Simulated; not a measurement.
BiF3

The calculation's input:

```
crystal:
  lattice:
    - [5.853, 0.0, 0.0]
    - [0.0, 5.853, 0.0]
    - [0.0, 0.0, 5.853]
  atoms:
    - { symbol: Bi, position: [0.737, 0.737, 0.737] }
    - { symbol: Bi, position: [0.737, 0.263, 0.263] }
    - { symbol: Bi, position: [0.263, 0.263, 0.737] }
    - { symbol: Bi, position: [0.263, 0.737, 0.263] }
    - { symbol: F, position: [0.0, 0.0, 0.0] }
    - { symbol: F, position: [0.5, 0.5, 0.5] }
    - { symbol: F, position: [0.0, 0.5, 0.5] }
    - { symbol: F, position: [0.5, 0.0, 0.5] }
    - { symbol: F, position: [0.5, 0.5, 0.0] }
    - { symbol: F, position: [0.5, 0.0, 0.0] }
    - { symbol: F, position: [0.0, 0.5, 0.0] }
    - { symbol: F, position: [0.0, 0.0, 0.5] }
    - { symbol: F, position: [0.25, 0.25, 0.25] }
    - { symbol: F, position: [0.25, 0.75, 0.75] }
    - { symbol: F, position: [0.75, 0.75, 0.25] }
    - { symbol: F, position: [0.75, 0.25, 0.75] }
basis:
  ecutwfc: 420
kpoints:
  mp_grid: { grid: [4, 4, 4] }
hamiltonian:
  xc: pbe
  dispersion: d3bj
scf:
  occupations: { method: gaussian, width: 0.02 }
output:
  forces: true
  stress: true
  eigenvalues: true
  populations: true
  write_density: true
  write_potential: true
  elf: true
  volumetric_format: npy
```

Command:

```sh
dft run input.yaml --threads 4 --pin off --max-ram 7168MiB --backend cpu --events-out ev --progress --plain --runs-dir out
```

Below, planes, directions and counts refer to the conventional cell (a = 5.85 Å, b = 5.85 Å, c = 5.85 Å, α = 90.00°, β = 90.00°, γ = 90.00°).

Space group P-43m; not relaxed (largest force 1.8 eV/Å); computed pressure about −5 GPa in this cell.

These are results of DFT PBE+D3(BJ), scalar-relativistic, plane waves, PAW, not measurements.

Core electrons are frozen (PAW), and the valence fields are smoothed inside the atomic spheres.

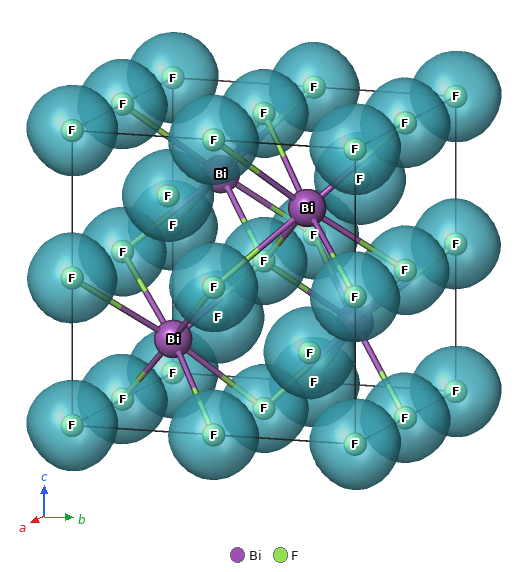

Figure 1. Isosurface of the ELF at 0.6 (cyan), seen slightly off an axis. Core shells and regions of very low density are left out. Sticks mark near contacts.

Q: Identify the bonds, lone pairs and shells in this picture.

A: The ELF exceeds this value in twelve regions wrapped around F (the valence shell of each), counted in one cell of 16 atoms. Regions shared between cells count once. Profiles from the grid: Bi–F (2.40 Å): the ELF is about 0.15 at the midpoint; no localised pair shows between them. Bi–F (2.49 Å): the ELF is about 0.15 at the midpoint (no shared electron pair shows on this line).

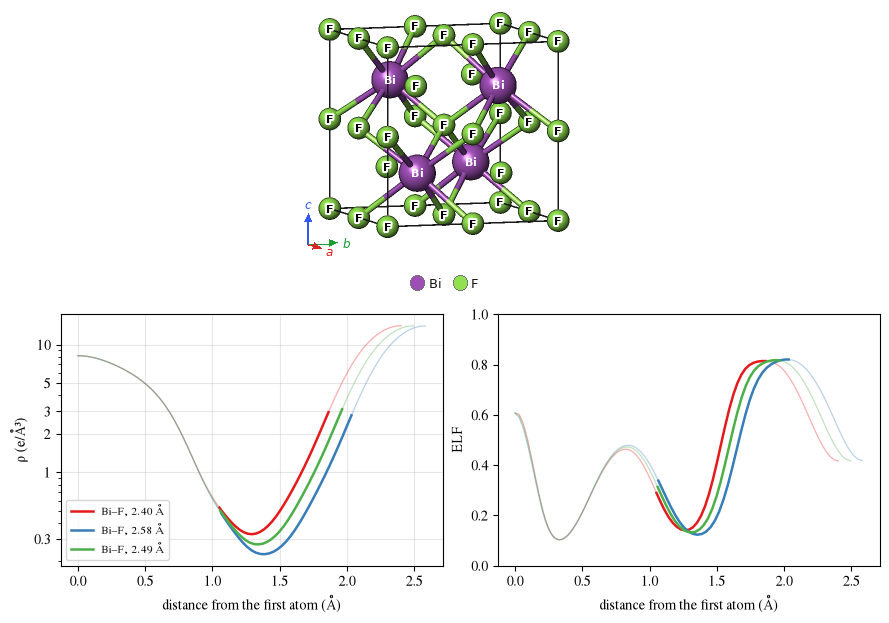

Figure 2. Valence charge density (pseudo) and ELF along straight lines between neighbouring atoms. Thin, pale parts lie inside the atomic spheres. The structure is drawn too.

Q: Compare the contacts.

A: Bi–F (2.40 Å): ρ is about 0.35 e/Å³ halfway; the ELF is about 0.15 at the midpoint; no localised pair shows between them.
Bi–F (2.58 Å): the density is about 0.24 e/Å³ at the midpoint; the ELF is about 0.15 at the midpoint (no localised pair shows between them).
Bi–F (2.49 Å): ρ at the midpoint is about 0.29 e/Å³; the ELF is about 0.15 at the midpoint (no shared electron pair shows on this line).

Q: Does the calculation make it a metal, or give it a gap?

A: It is gapped, with a Kohn–Sham gap of 3.8 eV on the k-point mesh (the band edges may lie off the mesh, which would make the gap smaller).

The PBE+D3(BJ) single point behind this (16 atoms in its input) took 8 s of wall time on 4 threads of Intel Xeon Platinum 8175M (Skylake/Cascade Lake), with a peak memory of 0.8 GiB. The host was shared, and the program was a development build.
